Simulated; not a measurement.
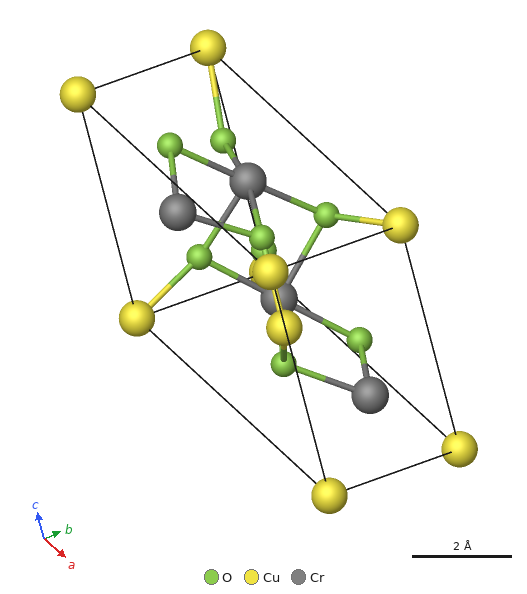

Ball-and-stick representation of a periodic structure, projected slightly off an axis. The lines enclose the simulation cell; boundary atoms appear with their images.

```cif
data_structure
_symmetry_space_group_name_H-M 'P 1'
_symmetry_Int_Tables_number 1
_cell_length_a 5.7117
_cell_length_b 5.7117
_cell_length_c 5.7117
_cell_angle_alpha 116.964
_cell_angle_beta 116.964
_cell_angle_gamma 95.345
_cell_volume 137.16
loop_
_atom_site_label
_atom_site_type_symbol
_atom_site_fract_x
_atom_site_fract_y
_atom_site_fract_z
_atom_site_occupancy
O1 O 0.14800 0.40000 0.30800 1
O2 O 0.60000 0.90800 0.74800 1
O3 O 0.09200 0.84000 0.69200 1
O4 O 0.16000 0.85200 0.25200 1
O5 O 0.60200 0.41000 0.75200 1
O6 O 0.15000 0.39800 0.80800 1
O7 O 0.65800 0.85000 0.24800 1
O8 O 0.59000 0.34200 0.19200 1
Cu1 Cu 0.00000 0.00000 0.00000 1
Cu2 Cu 0.75000 0.25000 0.50000 1
Cr1 Cr 0.37500 0.65000 0.77500 1
Cr2 Cr 0.35000 0.12500 0.72500 1
Cr3 Cr 0.87500 0.60000 0.22500 1
Cr4 Cr 0.40000 0.62500 0.27500 1
```

Electronic-structure method: DFT, PAW plane waves, PBE+U. Parameters: a 420 eV plane-wave basis, a 4×4×4 k-point grid, Fermi-Dirac smearing of 0.1 eV, U_eff = 5.21 eV on Cr d, U_eff = 2.28 eV on Cu d, collinear spins.

**What magnetic order and moments does the run give?**

In the lowest state found: ferrimagnetic (within this cell). Site moments: 4 Cr +2.5 μB and 2 Cu −0.6 μB. The net spin moment of the whole cell is 10.0 μB, including what lies between the atoms and on sites without an arrow.

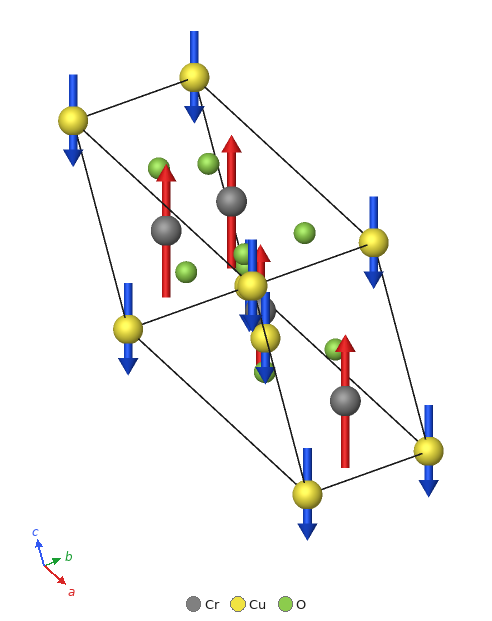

Arrows are the site magnetic moments above 0.25 μB (those induced on non-metal atoms are left out); longer means larger, and red and blue are up and down (without spin-orbit coupling the axis itself is arbitrary).

The model is a structure as deposited in the Crystallography Open Database, scaled to 96.7 % of the listed volume; its atoms and cell weren't optimised. It was run through an electronic-structure code as a DFT input.

At this level of theory the cell isn't at rest (compressed, at 15 GPa and force components up to 0.9 eV/Å), so its distances can differ from those at equilibrium, the more so the softer the solid, and its magnetic state may change on relaxation.

Cost: the run behind this (14 atoms in its input) took 1.8 min on 2 threads (processor not recorded). The program was a development build.
